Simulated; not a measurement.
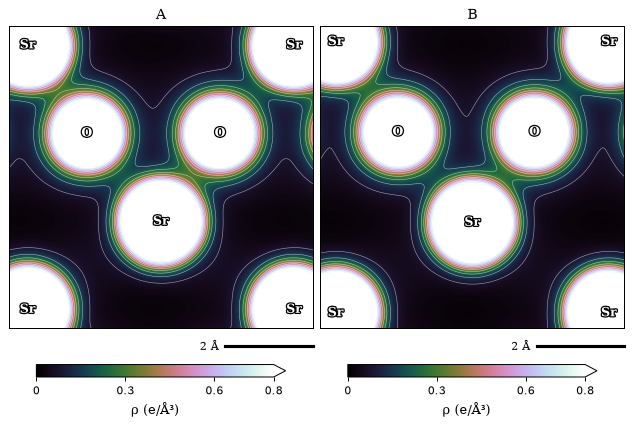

SrO. The valence charge density (pseudo) of two cells that differ in size, on the (110) plane of each (indices in the axes of the calculation cell), at one length scale and on one colour scale; one has 16.0 and the other 17.3 Å³ an atom.

The calculation used an electronic-structure code, DFT PBE, scalar-relativistic, plane waves, PAW.

In a PAW calculation such maps are meaningful between the atoms, not at the nuclei.

The larger cell:

```yaml
crystal:
  lattice:
    - [3.57695, 0.00000, 0.00000]
    - [-1.78847, 3.09773, 0.00000]
    - [0.00000, 0.00000, 6.24262]
  atoms:
    - { symbol: Sr, position: [0.33333, 0.66667, 0.25346] }
    - { symbol: Sr, position: [0.66667, 0.33333, 0.75346] }
    - { symbol: O, position: [0.00000, 0.00000, 0.98103] }
    - { symbol: O, position: [0.00000, 0.00000, 0.48103] }
```

The smaller cell: a = 3.488 Å, b = 3.488 Å, c = 6.087 Å, α = 90.00°, β = 90.00°, γ = 120.00°.

**Which is the denser cell? Describe the effect of the change.**

Panel A is the smaller cell, by 7 % in volume. From the larger cell to the smaller, the shortest Sr–O contact goes from 2.51 to 2.42 Å, and the density at its midpoint from 0.27 to 0.32 e/Å³; the pressure goes from 0.6 to 8 GPa; the Kohn–Sham gap goes from 3.1 eV to 3.4 eV.

Run times: two timed runs behind this (PBE single point; inputs of 4 atoms) needed 14 s of wall time each, on one thread of Arm Neoverse N1. Launch command: `dft run input.yaml --threads 1 --pin off --max-ram 2048MiB --backend cpu --events-out ev --progress --plain --runs-dir out`. The hosts were shared, and the program was a development build.
